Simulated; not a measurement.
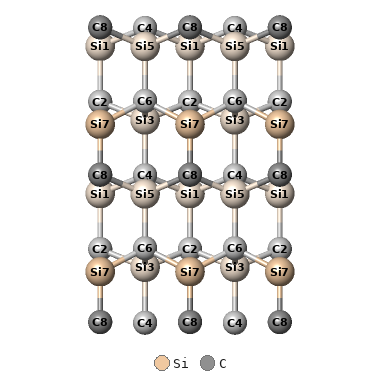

The system is N on a SiC(100) slab cut from the P6_3mc phase, its upper half relaxed before the scan (8 atoms of substrate and one adsorbate in a 1 × 1 cell); the picture shows it without the atoms that are moved over the map. N is moved over the surface cell; relaxed at each place: the height of the adsorbate's atoms; substrate rigid; the origin of the map has the adsorbate above C8. Places are given modulo a cell vector. The map is drawn in real space over the plane of the surface. Grid: 6 × 6 points; 24 points were computed and 12 follow by symmetry. All energies are given in eV relative to the lowest grid point. Energies and slopes of some neighbouring points disagree (a jump in structure or state, or too coarse a mesh). The magnetic moment jumps between some neighbouring points. With one adsorbate in each 1 × 1 cell, its nearest image is 3.1 Å away, so neighbouring adsorbates interact. All numbers below come from an electronic-structure code, DFT PBE, scalar-relativistic, plane waves, PAW. Settings: cutoff 420 eV, k-mesh 9×5×1, gaussian smearing 0.05 eV, spin-polarised.

Range: position of N9 along the first surface vector from 0.000 to 0.833; position of N9 along the second surface vector from 0.000 to 0.833.

### What landscape does the calculation give?

The lowest grid point is at a bridge site between C and Si, (0/6, 1/6) of the cell vectors. The highest grid point, a fourfold hollow (C–C–Si–Si), (3/6, 1/6) of the cell vectors, lies 3.41 eV above the lowest. At the lowest point the adsorbate has 1 C at 1.54 Å as nearest neighbours, at the highest 2 C at 2.25 Å. Its relaxed height above the top atom is 1.28 Å at the lowest and 1.40 Å at the highest point.

| second ↓, first → | 0/6 | 1/6 | 2/6 | 3/6 | 4/6 | 5/6 |
| --- | --- | --- | --- | --- | --- | --- |
| 5/6 | 1.48 | 1.29 | 2.04 | 3.38 | 2.04 | 1.29 |
| 4/6 | 2.51 | 2.39 | 2.45 | 2.91 | 2.45 | 2.39 |
| 3/6 | 2.19 | 2.23 | 1.39 | 1.55 | 1.39 | 2.23 |
| 2/6 | 1.83 | 1.97 | 2.39 | 1.88 | 2.39 | 1.97 |
| 1/6 | 0.00 | 0.39 | 1.71 | 3.41 | 1.71 | 0.39 |
| 0/6 | 1.14 | 1.33 | 1.57 | 2.69 | 1.57 | 1.33 |

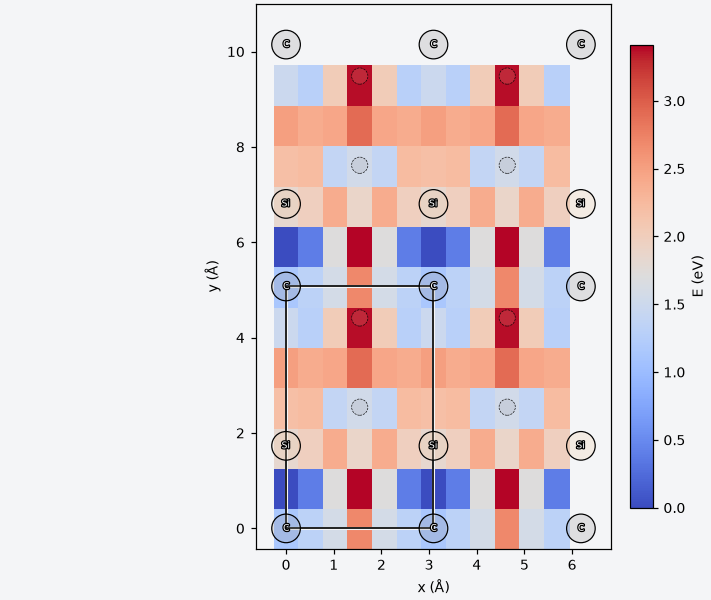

The picture shows one coloured cell a grid point, labelled circles for the atoms of the top layer and small ones for the second layer, the outline of one cell of the 2 × 2 shown.

The whole map (24 points run) took 24 min on 2 threads of Intel(R) Xeon(R) 6975P-C (Granite Rapids), with other jobs on the host.

PAW datasets: the set soft_1.
